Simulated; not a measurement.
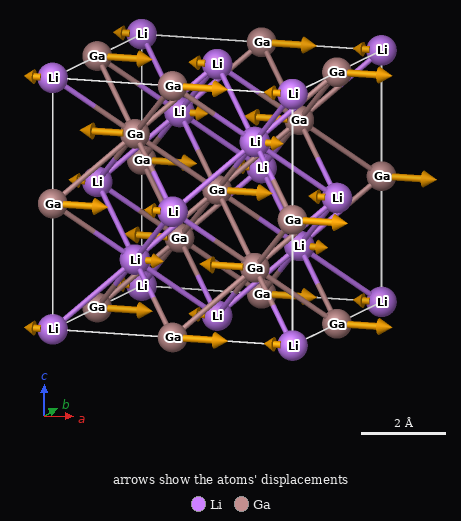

Normal modes of a crystal of LiGa at 1.02 times its rest volume, space group Fd-3m (No. 227), at the zone centre. The optical levels lie at 177 (×3), 251 (×3), 365 (×3) cm⁻¹. One mode is drawn. Displacements are drawn as orange arrows; their common scale and sign are arbitrary. Style: ball-and-stick. Shown: the conventional cell (4 times the calculation's cell), slightly off an axis. Lengths and directions refer to the drawn axes.

Level of theory: DFT LDA, scalar-relativistic, plane waves, PAW. (plane-wave cutoff 420 eV; k-point mesh 12 × 12 × 12; occupations fermi dirac; smearing width 0.15 eV; no spin polarisation)

The frequencies depend somewhat on the k-mesh and the smearing.

Question: To which level does it belong?

Answer: The level at 177 cm⁻¹. This is the T₂g mode (triply degenerate; one member of the set is drawn), the lowest optical level, Raman-active by symmetry. All motion is along a; atoms of one kind move against one another, with no net shift of any sublattice; the kinetic energy is shared as Ga 98 %, Li 2 %.

Time and hardware: the LDA phonon run behind this needed 57 s of wall time on one thread of Arm Neoverse V2, with a peak memory of 0.9 GiB. Launch command: `dft run input.yaml --threads 1 --pin off --max-ram 3072MiB --backend cpu --events-out ev --progress --plain --runs-dir out`. The host was shared, and the program was a development build.
